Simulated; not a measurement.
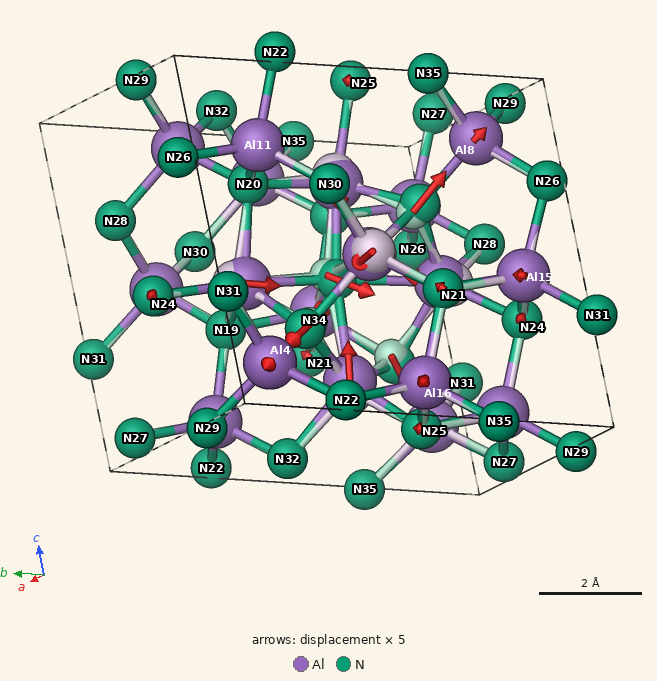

This is a relaxation of a defect cell of composition Al₁₈N₁₉ (cell charge −3). The starting structure is drawn faded, the final one solid; red arrows show the displacements, magnified 5 times.

A ball-and-stick model of the cell of the calculation (origin shifted), seen from a free direction.

These are results of an electronic-structure code, DFT PBE, scalar-relativistic, plane waves, PAW, not measurements. (plane-wave cutoff 420 eV; k-point mesh 2 × 2 × 2; occupations gaussian; smearing width 0.02 eV; mesh shifted by (0.5, 0.5, 0.5); no spin polarisation; atoms relaxed in a fixed cell; force threshold 0.03 eV/Å; at most 40 steps)

**Describe the change and its energy.**

The energy falls by 4.176 eV per cell of the calculation in 4 geometry steps. Largest force component: 3.8 eV/Å at the start, 0.014 eV/Å at the end. The atom that moves furthest is an N atom (0.25 Å along [−1 −1 −1]). By element the largest moves are N 0.25 Å, Al 0.24 Å. The cell doesn't change. Some distances before and after: Al–N 2.525 → 2.114 Å, Al–N 2.484 → 2.114 Å, Al–N 1.887 → 2.064 Å, Al–N 1.909 → 2.064 Å. Among the angles between lasting bonds that change: N–Al–N 114.0° → 137.3°, N–Al–N 115.3° → 137.3°, N–Al–N 115.7° → 137.3°.

Limits of the set-up: the periodic images lie only 7.4 Å apart, so the values are limited by the cell's size; the cell is charged, on a uniform background, and energies carry no finite-size correction.

The PBE relaxation behind this (37 atoms in its input) took 28 s of wall time on 8 threads of Arm Neoverse V1, with a peak memory of 1.1 GiB. Launch command: `dft run input.yaml --threads 8 --pin off --max-ram 16384MiB --backend cpu --events-out ev --progress --plain --runs-dir out`. The host was shared with other jobs. The program was a development build.
